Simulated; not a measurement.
# Gd2SO2 (P-3m1): reference runs

Aim: a first look at Gd2SO2 with PBE, on the cell as given and on a disturbed one.

Program: an electronic-structure code. These are calculated values, not measurements. Logs are shortened: lines on timing, memory, paths and dates and some standing lists are left out, and cuts for length are marked.

## (1) The crystal as given

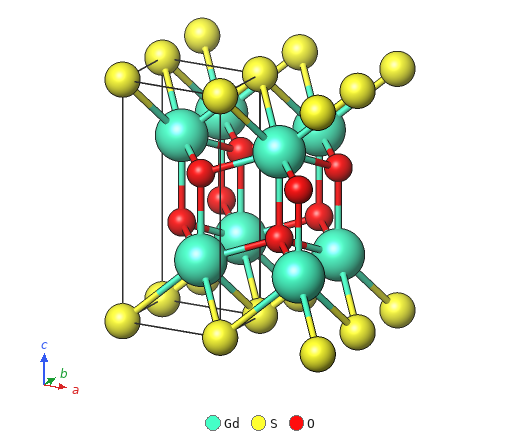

The structure, seen slightly off an axis (gadolinium teal, sulfur yellow, oxygen red).

## (2) Single point, PBE, collinear spin, ferromagnetic start

File input.yaml:

```yaml
crystal:
  lattice:
    - [3.851, 0.0, 0.0]
    - [-1.9255, 3.33506383, 0.0]
    - [0.0, 0.0, 6.664]
  atoms:
    - { symbol: Gd, position: [0.3333333333, 0.6666666667, 0.732], spin: 7.0 }
    - { symbol: Gd, position: [0.6666666667, 0.3333333333, 0.268], spin: 7.0 }
    - { symbol: S, position: [0.0, 0.0, 0.0] }
    - { symbol: O, position: [0.6666666667, 0.3333333333, 0.628] }
    - { symbol: O, position: [0.3333333333, 0.6666666667, 0.372] }
hamiltonian:
  xc: pbe
  pseudopotentials: { kind: paw }
magnetization:
  spin_polarized: true
kpoints:
  mp_grid: { grid: [8, 8, 4] }
scf:
  occupations: { method: fermi_dirac, width: 0.05 }
output:
  forces: true
  stress: true
  eigenvalues: true
```

Potentials or basis: built-in PAW.

Started as:

```bash
$ dft run input.yaml --threads 2 --pin off --max-ram 5120MiB --backend cpu --events-out ev --progress --plain --runs-dir out
```

Output:

```text
Warning: RAYON_NUM_THREADS=2 ignored (pool sized by the plan → 2); use --threads N
Engine: dft, x86_64-unknown-linux-gnu
Pseudopotentials: kind: paw
Pseudopotential: Gd, paw, valence charge 18, recommended cutoff 420 eV (normal), Gd.paw
Pseudopotential: S, paw, valence charge 6, recommended cutoff 420 eV (normal), S.paw
Pseudopotential: O, paw, valence charge 6, recommended cutoff 420 eV (normal), O.paw
Functional definition: PBE
  parameter kappa = 0.804
  parameter beta = 0.06672455060314922
  exchange = pbe_x(kappa = kappa, mu = beta*pi^2/3)
  correlation = pbe_c(beta = beta)
Crystal: 5 atoms, lattice volume = 85.588 Å³
Basis set: ecut = 420 eV, 1655 PW (Γ), exchange–correlation on 54×54×90 points (8 copies of the dense FFT grid, shifted against one another)
Bands: 41, of which v1, the nominal top of the filled ones, is band 27 counted from 1 (26 counted from 0)
Symmetry: 12 space group operations
Space group: P-3m1 (ITA 164), of the structure as read, at distance tolerance 4.4e-5 Å
Magnetic group: BNS 164.85 (UNI 1315), of the structure as read, at distance tolerance 4.4e-5 Å
k-points: 35 of 256
Non-local potential: Gd, projectors of the file, l = 0: 3, l = 1: 2, l = 2: 2, l = 3: 3
Non-local potential: S, projectors of the file, l = 0: 2, l = 1: 2, l = 2: 2
Non-local potential: O, projectors of the file, l = 0: 2, l = 1: 2, l = 2: 1
PAW form: soft (Blöchl's): semilocal exchange-correlation on the pseudo side does not see the compensation charge
PAW one-centre angular grid: Gd, 590 points (default); XC on 64 Gauss nodes
PAW one-centre angular grid: S, 110 points (default); XC on 64 Gauss nodes
PAW one-centre angular grid: O, 110 points (default); XC on 64 Gauss nodes
Initial density: superposition of atomic densities (chi_scale 0.1, normalization cell, long waves kept (reshape's long-wave potential 0.32 eV rms))
Starting moments: Σ|m| = 14 μB on 2 of 5 sites
Initial wavefunctions: pseudopotential atomic-orbital guess
Functional: x = pbe(κ = 0.804, μ = 0.2195149727645171), c = pbe(β = 0.06672455060314922)
SCF iter   1: F=—  HF=-20713.550731 eV  |F-HF|=—  |Δ(HF+E_count)|=         —  Δρ=5.26e-2 (↑5.26e-2 ↓5.17e-2)  dr2=1.18e1  dr2_m=3.33e-1  M=13.999 μB ∫|m|=13.999 μB  β_m=0.30  ethr=3.10e-3  ⟨swp⟩=5.8  Hψ=10729  notcnv=0
Mixer restart at iter 1: flushing history
preconditioner: auto → Resta (q_TF=auto, 2.527 Å⁻¹)  ε∞=7.0  [insulator: Δε(μ)=0.402 eV  Ē_g=11.601 eV  σ=0.050 eV  W_gap=0.87  n_scr=22 (ndim 8)  ℏωp=28.4 eV  f_vac=0.000  D(μ)=0.02/eV (n_scr^D=0)  ε∞_Penn≈7.0]
spin=Collinear: Resta preconditioning applied to the charge; magnetization (m = ρ↑ − ρ↓) channel mixes plain (no charge-response kernel on spin).
SCF iter   2: F=—  HF=-20711.788885 eV  |F-HF|=—  |Δ(HF+E_count)|=    1.76e0  Δρ=2.62e-2 (↑2.32e-2 ↓2.62e-2)  dr2=2.05e0  dr2_m=2.62e-1  M=14.000 μB ∫|m|=14.000 μB  β_m=0.38  ethr=3.10e-3  ⟨swp⟩=3.0  Hψ=6357  notcnv=0  defer=148
SCF iter   3: F=—  HF=-20711.752254 eV  |F-HF|=—  |Δ(HF+E_count)|=   3.66e-2  Δρ=1.81e-2 (↑1.39e-2 ↓1.81e-2)  dr2=7.26e-1  dr2_m=1.22e-1  M=14.000 μB ∫|m|=14.000 μB  β_m=0.54  ethr=3.10e-3  ⟨swp⟩=3.0  Hψ=4484  notcnv=0  defer=148
SCF iter   4: F=—  HF=-20711.939329 eV  |F-HF|=—  |Δ(HF+E_count)|=   1.87e-1  Δρ=6.05e-3 (↑3.38e-3 ↓6.05e-3)  dr2=8.69e-2  dr2_m=3.56e-3  M=14.000 μB ∫|m|=14.001 μB  β_m=0.66  ethr=1.34e-3  ⟨swp⟩=3.5  Hψ=5801  notcnv=0  defer=148
SCF iter   5: F=—  HF=-20711.971483 eV  |F-HF|=—  |Δ(HF+E_count)|=   3.22e-2  Δρ=2.07e-3 (↑1.47e-3 ↓2.07e-3)  dr2=1.34e-2  dr2_m=5.91e-4  M=14.000 μB ∫|m|=14.003 μB  β_m=0.68  ethr=1.61e-4  ⟨swp⟩=3.6  Hψ=6373  notcnv=0  defer=295
SCF iter   6: F=—  HF=-20711.970636 eV  |F-HF|=—  |Δ(HF+E_count)|=   8.48e-4  Δρ=7.84e-4 (↑7.84e-4 ↓6.06e-4)  dr2=1.94e-3  dr2_m=1.16e-4  M=14.000 μB ∫|m|=14.006 μB  β_m=0.84  ethr=2.48e-5  ⟨swp⟩=2.3  Hψ=4853  notcnv=0  defer=306
SCF iter   7: F=—  HF=-20711.972373 eV  |F-HF|=—  |Δ(HF+E_count)|=   1.74e-3  Δρ=3.41e-4 (↑2.71e-4 ↓3.41e-4)  dr2=5.73e-4  dr2_m=7.63e-6  M=14.000 μB ∫|m|=14.006 μB  β_m=0.92  ethr=3.59e-6  ⟨swp⟩=2.0  Hψ=4615  notcnv=0  defer=306
SCF iter   8: F=—  HF=-20711.972744 eV  |F-HF|=—  |Δ(HF+E_count)|=   3.71e-4  Δρ=1.31e-4 (↑8.98e-5 ↓1.31e-4)  dr2=6.30e-5  dr2_m=2.68e-6  M=14.000 μB ∫|m|=14.006 μB  β_m=0.96  ethr=1.06e-6  ⟨swp⟩=2.0  Hψ=4005  notcnv=0  defer=306
SCF iter   9: F=—  HF=-20711.972633 eV  |F-HF|=—  |Δ(HF+E_count)|=   1.11e-4  Δρ=2.66e-5 (↑2.56e-5 ↓2.66e-5)  dr2=3.10e-6  dr2_m=7.14e-8  M=14.000 μB ∫|m|=14.006 μB  β_m=0.98  ethr=1.17e-7  ⟨swp⟩=2.1  Hψ=4231  notcnv=0  defer=306
SCF iter  10: F=—  HF=-20711.972635 eV  |F-HF|=—  |Δ(HF+E_count)|=   1.54e-6  Δρ=2.08e-5 (↑1.07e-5 ↓2.08e-5)  dr2=8.44e-7  dr2_m=2.68e-8  M=14.000 μB ∫|m|=14.006 μB  β_m=0.92  ethr=5.74e-9  ⟨swp⟩=2.3  Hψ=4329  notcnv=0  defer=306
SCF iter  11: F=—  HF=-20711.972635 eV  |F-HF|=—  |Δ(HF+E_count)|=   1.34e-7  Δρ=8.54e-6 (↑8.54e-6 ↓6.68e-6)  dr2=1.66e-7  dr2_m=8.40e-10  M=14.000 μB ∫|m|=14.006 μB  β_m=0.75  ethr=1.56e-9  ⟨swp⟩=2.1  Hψ=4277  notcnv=0  defer=306
SCF iter  12: F=-20711.972635 eV  HF=-20711.972635 eV  |F-HF|=1.10e-9  |Δ(HF+E_count)|=   2.54e-8  Δρ=1.91e-6 (↑1.91e-6 ↓8.52e-7)  dr2=3.57e-9  dr2_m=5.91e-10  M=14.000 μB ∫|m|=14.006 μB  ethr=1.85e-10  ⟨swp⟩=11.4  Hψ=13916  notcnv=0
SCF 1 converged in 12 iterations: F = -20711.972635 eV  dr2 = 3.57e-9
SCF converged after 12 iterations
Magnetization: 14.0000 μB (34.0000 up, 20.0000 down)
Absolute magnetization: 14.0066 μB (∫|ρ↑−ρ↓|, with the PAW one-centre terms)
Spin contamination: 0.0146 ħ² per cell (⟨S²⟩ above its minimum at these occupations)
Per-site moments (μB) at R_I (Å): [(6.8012544506928565, 0.9606669762528007), (6.801254450692857, 0.9606669762528008), (0.003944658102769833, 1.1763864223470022), (0.0077805860670595505, 0.9606669762528007), (0.0077805860670555945, 0.9606669762528008)]
Free energy (F): -20711.972635 eV
Harris-Foulkes:  -20711.972635 eV  (|F-HF|=1.10e-9)
Internal energy: -20711.972635 eV  (E = F + TS)
E sigma→0 (E₀):  -20711.972635 eV
Fermi energy:    11.917543 eV
--- Per-component energies (eV) ---
  E_band       = 27.227136
  E_kinetic    = 1266.824834
  E_local      = -4927.428929  (includes V_loc(G=0)·N_el)
  E_nonlocal   = 701.138787
  E_hartree    = 2028.731848
  E_xc         = -716.013929
  E_vxc        = -787.830614  (∫ρ·V_xc dr)
  E_paw        = -13814.535067  (= ΣΔE_a)
  E_vpaw       = -282.944039  (= ΣTr[D̂ρ^β])
  E_aug_tail   = 0.004854  (compensation charges beyond the density's cutoff)
  E_ewald      = -5250.695034
  E_smearing   = -0.000000  (= −TS)
  E_closure    = -0.000000  (closes the sum)
  Σ components = -20711.972635   (vs F -20711.972635, Δ=0.00e0)
--- Forces (eV/Å), atoms counted from 1 ---
  atom   1  Gd    -0.00000000     0.00000000    -1.69538517
  atom   2  Gd     0.00000000    -0.00000000     1.69538517
  atom   3  S     -0.00000000     0.00000000     0.00000000
  atom   4  O      0.00000000    -0.00000000     0.44213734
  atom   5  O     -0.00000000     0.00000000    -0.44213734
  max |Σ_I F_I| component: 2.22e-16 eV/Å
--- Stress (GPa, compression-positive) ---
        0.049057       0.000000      -0.000000
        0.000000       0.049057       0.000000
        0.000000       0.000000      -0.067108
  P = ⅓ Tr σ = 0.0103 GPa (0.103 kbar)
--- Band table (eV; the first three rows and the last of 70) ---
  k-point 0 ↑: bands = ["-32.2416", "-32.2161", "-10.2363", "-9.5715", "-9.5715", "-9.5456", "-9.5196", "-9.5196", "-5.3093", "-5.2387", "-0.4688", "7.3718", "7.6489", "7.6963", "7.6963", "7.8853", "7.8853", "8.1322", "8.1377", "8.1377", "8.2739", "8.2861", "8.2861", "8.3388", "8.3409", "8.5421", "8.5577", "8.5577", "8.6183", "8.6183", "8.8121", "10.6746", "10.6746", "10.8206", "14.3949", "14.8267", "14.8267", "15.4645", "16.7001", "16.7001", "16.8585"]
  k-point 1 ↑: bands = ["-32.2396", "-32.2182", "-10.1857", "-9.6158", "-9.5685", "-9.5685", "-9.5226", "-9.5226", "-5.2680", "-5.2318", "-0.5225", "7.3431", "7.6468", "7.6468", "7.7427", "7.9064", "7.9064", "8.1144", "8.1426", "8.1426", "8.2689", "8.2953", "8.2953", "8.3390", "8.3407", "8.3958", "8.3958", "8.4194", "8.8079", "8.8079", "9.1344", "10.4590", "10.6921", "10.6921", "14.3937", "15.0016", "15.0016", "15.8843", "16.3369", "16.3369", "17.1073"]
  k-point 2 ↑: bands = ["-32.2370", "-32.2208", "-10.1196", "-9.7011", "-9.5651", "-9.5651", "-9.5261", "-9.5261", "-5.2469", "-5.2045", "-0.5764", "7.3206", "7.6051", "7.6051", "7.8515", "7.9213", "7.9213", "8.0744", "8.1490", "8.1490", "8.2644", "8.3121", "8.3121", "8.3192", "8.3192", "8.3392", "8.3404", "8.3581", "8.8999", "8.8999", "9.6860", "9.8319", "10.7160", "10.7160", "14.3885", "15.2003", "15.2003", "16.0552", "16.0552", "16.3778", "17.3284"]
  k-point 34 ↓: bands = ["-29.1585", "-29.1553", "-8.6493", "-8.5841", "-7.6883", "-7.6693", "-7.4516", "-7.4355", "-4.1086", "-4.0856", "-0.1081", "7.2530", "7.8018", "8.2198", "8.7390", "9.0535", "9.2202", "9.5422", "9.7906", "9.9459", "13.3710", "13.4089", "13.4213", "13.4814", "13.5033", "13.5213", "13.5217", "13.5436", "13.5687", "13.5858", "13.6958", "13.7071", "13.7734", "13.7970", "15.6690", "15.7460", "17.1132", "17.2122", "17.9417", "18.4376", "18.5174"]
```

Run time: 6.8 s. Hardware: 2 threads of Intel Xeon Platinum 8488C (Sapphire Rapids), shared host; peak memory 0.59 GiB.

What came out:

```yaml
Free_energy: -20711.9726 eV
Pressure: 0.0 GPa
Largest_force: 1.695 eV/Å
Band_gap_on_the_k_mesh: 2.30 eV, direct
Net_moment: 14.00 μB per cell
Absolute_moment: 14.01 μB per cell
Site_moments: Gd +6.80; S +0.00; O +0.01 μB
```

Forces on the atoms (eV/Å):
```
Gd   0.000  0.000 -1.695
Gd   0.000  0.000  1.695
S    0.000  0.000  0.000
O    0.000  0.000  0.442
O    0.000  0.000 -0.442
```

Stress tensor (GPa, compression positive):
```
 0.05  0.00  0.00
 0.00  0.05  0.00
 0.00  0.00 -0.07
```

Levels at points of the mesh, in eV from the valence-band top:
Spin up:
```csv
k point,band 31,band 32,band 33,band 34,band 35,band 36,band 37,band 38
"(0.00, 0.00, 0.00)",-2.01,-0.15,-0.15,0.00,3.57,4.01,4.01,4.64
"(0.00, 0.00, -0.50)",-1.13,-0.99,-0.10,-0.10,3.57,4.38,4.38,5.23
"(0.00, -0.50, 0.00)",-1.00,-0.94,-0.89,-0.64,3.14,5.36,5.59,5.69
"(0.00, -0.50, -0.50)",-1.37,-1.25,-0.80,-0.57,3.93,4.62,5.57,6.14
```
Spin down:
| k point | band 17 | band 18 | band 19 | band 20 | band 21 | band 22 | band 23 | band 24 |
| --- | --- | --- | --- | --- | --- | --- | --- | --- |
| (0.00, 0.00, 0.00) | -2.49 | -0.55 | -0.55 | -0.33 | 2.30 | 2.62 | 2.62 | 2.64 |
| (0.00, 0.00, -0.50) | -1.77 | -1.23 | -0.55 | -0.55 | 2.44 | 2.52 | 2.62 | 2.62 |
| (0.00, -0.50, 0.00) | -1.23 | -1.22 | -1.13 | -0.99 | 2.34 | 2.57 | 2.63 | 2.68 |
| (0.00, -0.50, -0.50) | -1.61 | -1.52 | -1.02 | -0.78 | 2.39 | 2.59 | 2.61 | 2.66 |

Caveat: spin-orbit coupling is left out, which moves the levels of the heavy elements; without U or exact exchange the place of the open f shell is unreliable, which can spoil levels, moments and volumes. A hybrid or GW would open this gap; PBE tends to underestimate it.

## (3) Single point, PBE, collinear spin, ferromagnetic start (atoms moved at random, drawn with an rms of 0.05 Å)

File input.yaml:

```yaml
crystal:
  lattice:
    - [3.851, 0.0, 0.0]
    - [-1.9255, 3.33506383, 0.0]
    - [0.0, 0.0, 6.664]
  atoms:
    - { symbol: Gd, position: [0.343365, 0.670486, 0.73733], spin: 7.0 }
    - { symbol: Gd, position: [0.660436, 0.331848, 0.265194], spin: 7.0 }
    - { symbol: S, position: [0.000247, -0.008483, 0.008557] }
    - { symbol: O, position: [0.678012, 0.323483, 0.622041] }
    - { symbol: O, position: [0.343261, 0.673444, 0.379298] }
hamiltonian:
  xc: pbe
  pseudopotentials: { kind: paw }
magnetization:
  spin_polarized: true
kpoints:
  mp_grid: { grid: [8, 8, 4] }
scf:
  occupations: { method: fermi_dirac, width: 0.05 }
output:
  forces: true
  stress: true
  eigenvalues: true
```

Potentials or basis: built-in PAW.

Started as:

```bash
$ dft run input.yaml --threads 2 --pin off --max-ram 5120MiB --backend cpu --events-out ev --progress --plain --runs-dir out
```

Output:

```text
Warning: RAYON_NUM_THREADS=2 ignored (pool sized by the plan → 2); use --threads N
[... 10 set-up lines as earlier in the session ...]
Crystal: 5 atoms, lattice volume = 85.588 Å³
Basis set: ecut = 420 eV, 1655 PW (Γ), exchange–correlation on 54×54×90 points (8 copies of the dense FFT grid, shifted against one another)
[... 64 lines left out ...]
  E_vpaw       = -283.003563  (= ΣTr[D̂ρ^β])
  E_aug_tail   = 0.004854  (compensation charges beyond the density's cutoff)
  E_ewald      = -5263.780284
  E_smearing   = -0.000000  (= −TS)
  E_closure    = 0.000000  (closes the sum)
  Σ components = -20711.777471   (vs F -20711.777471, Δ=0.00e0)
--- Forces (eV/Å), atoms counted from 1 ---
  atom   1  Gd     0.02684862    -0.19352825    -2.31097332
  atom   2  Gd     0.27045497     0.01025281     2.49618671
  atom   3  S     -0.01406264     0.16136387    -0.49815383
  atom   4  O     -0.22829257     0.25938321     1.14332107
  atom   5  O     -0.05494594    -0.23747533    -0.83044149
  max |Σ_I F_I| component: 6.09e-5 eV/Å
--- Stress (GPa, compression-positive) ---
       -0.539882       0.399384      -0.020310
        0.399384       0.410794      -0.087917
       -0.020310      -0.087917      -0.724876
  P = ⅓ Tr σ = -0.2847 GPa (-2.847 kbar)
--- Band table (eV; the first three rows and the last of 264) ---
  k-point 0 ↑: bands = ["-32.3028", "-29.1217", "-10.0286", "-9.6167", "-9.6102", "-7.8263", "-7.2737", "-7.2641", "-5.0358", "-4.9258", "-0.5241", "7.4671", "7.8279", "7.8390", "7.8706", "8.0739", "8.0990", "8.2003", "8.2585", "8.4218", "8.4542", "8.5788", "8.6100", "8.6235", "10.3132", "10.3955", "10.6651", "13.4605", "13.5803", "13.5968", "13.6298", "13.6891", "13.7312", "13.7397", "14.8695", "15.0054", "15.0491", "15.6025", "17.0765", "17.1816", "17.2302"]
  k-point 1 ↑: bands = ["-32.3028", "-29.1218", "-10.0124", "-9.6166", "-9.6102", "-7.8810", "-7.2738", "-7.2643", "-5.0200", "-4.8628", "-0.5905", "7.4182", "7.7919", "7.8459", "7.9066", "8.0795", "8.0937", "8.1605", "8.2495", "8.2577", "8.2599", "8.8079", "8.8745", "8.9085", "10.3015", "10.3302", "10.3604", "13.4778", "13.5631", "13.5771", "13.6223", "13.6891", "13.7430", "13.7543", "14.7969", "15.1600", "15.2127", "16.0710", "16.7219", "16.8094", "17.4091"]
  k-point 2 ↑: bands = ["-32.3027", "-29.1218", "-9.9957", "-9.6166", "-9.6101", "-7.9346", "-7.2738", "-7.2644", "-5.0126", "-4.7918", "-0.6578", "7.3831", "7.7512", "7.8182", "7.9696", "8.0835", "8.0885", "8.1233", "8.1727", "8.1906", "8.2586", "8.9479", "9.0436", "9.3585", "9.7937", "10.2992", "10.3361", "13.5139", "13.5508", "13.5618", "13.6071", "13.6891", "13.7525", "13.7709", "14.7120", "15.3108", "15.3830", "16.5154", "16.5811", "16.7123", "17.3556"]
  k-point 131 ↓: bands = ["-32.1329", "-29.2347", "-10.1823", "-9.7574", "-9.5735", "-8.3523", "-7.6906", "-7.5172", "-4.4774", "-4.3774", "-0.3264", "6.6653", "8.0493", "8.0585", "8.1379", "8.2166", "8.2468", "8.2978", "8.3687", "8.3839", "8.6275", "8.7150", "9.2323", "9.2861", "9.5508", "10.1444", "10.2385", "13.3126", "13.3940", "13.4038", "13.5004", "13.5051", "13.5541", "13.5630", "14.9373", "15.9332", "16.9073", "17.3501", "17.4440", "17.5026", "17.9656"]
```

Run time: 66 s. Hardware: 2 threads of Intel Xeon Platinum 8488C (Sapphire Rapids), shared host; peak memory 1.2 GiB.

What came out:

```yaml
Free_energy: -20711.7775 eV
Pressure: -0.3 GPa
Largest_force: 2.511 eV/Å
Band_gap_on_the_k_mesh: 2.51 eV, indirect (least direct gap 2.59 eV)
Net_moment: 0.00 μB per cell
Absolute_moment: 14.02 μB per cell
Site_moments: Gd +6.79, -6.79; S -0.00; O -0.00, +0.00 μB
```

Forces on the atoms (eV/Å):
```
Gd   0.027 -0.194 -2.311
Gd   0.270  0.010  2.496
S   -0.014  0.161 -0.498
O   -0.228  0.259  1.143
O   -0.055 -0.237 -0.830
```

Levels at points of the mesh, in eV from the valence-band top:
Spin up:
```tsv
k point	band 24	band 25	band 26	band 27	band 28	band 29	band 30	band 31
(0.00, 0.00, 0.00)	-2.08	-0.39	-0.31	-0.04	2.75	2.87	2.89	2.92
(0.00, 0.00, -0.50)	-1.35	-0.91	-0.41	-0.37	2.81	2.84	2.85	2.90
(0.00, -0.50, 0.00)	-1.11	-0.92	-0.66	-0.57	2.60	2.81	2.86	2.93
(0.00, -0.50, -0.50)	-1.39	-1.29	-0.63	-0.52	2.72	2.82	2.86	2.93
(-0.50, 0.00, 0.00)	-1.08	-0.90	-0.70	-0.55	2.64	2.82	2.84	2.93
(-0.50, 0.00, -0.50)	-1.40	-1.30	-0.63	-0.48	2.75	2.83	2.84	2.93
(-0.50, -0.50, 0.00)	-1.10	-0.89	-0.69	-0.55	2.65	2.81	2.86	2.93
(-0.50, -0.50, -0.50)	-1.37	-1.33	-0.60	-0.45	2.74	2.82	2.86	2.93
```
Spin down:
```
              k point  band 25  band 26  band 27  band 28  band 29  band 30
   (0.00, 0.00, 0.00)    -0.33    -0.26     0.00     2.59     2.74     2.75
  (0.00, 0.00, -0.50)    -0.88    -0.34    -0.31     2.65     2.71     2.72
  (0.00, -0.50, 0.00)    -0.94    -0.68    -0.50     2.51     2.67     2.71
 (0.00, -0.50, -0.50)    -1.19    -0.62    -0.51     2.60     2.68     2.71
  (-0.50, 0.00, 0.00)    -0.90    -0.72    -0.49     2.54     2.67     2.71
 (-0.50, 0.00, -0.50)    -1.19    -0.63    -0.46     2.61     2.68     2.71
 (-0.50, -0.50, 0.00)    -0.88    -0.65    -0.52     2.51     2.68     2.69
(-0.50, -0.50, -0.50)    -1.16    -0.56    -0.47     2.61     2.69     2.70
```

Caveat: spin-orbit coupling is left out, which moves the levels of the heavy elements; without U or exact exchange the place of the open f shell is unreliable, which can spoil levels, moments and volumes; the starting moments weren't kept. The state reached can hang on the start; a lower one may exist.
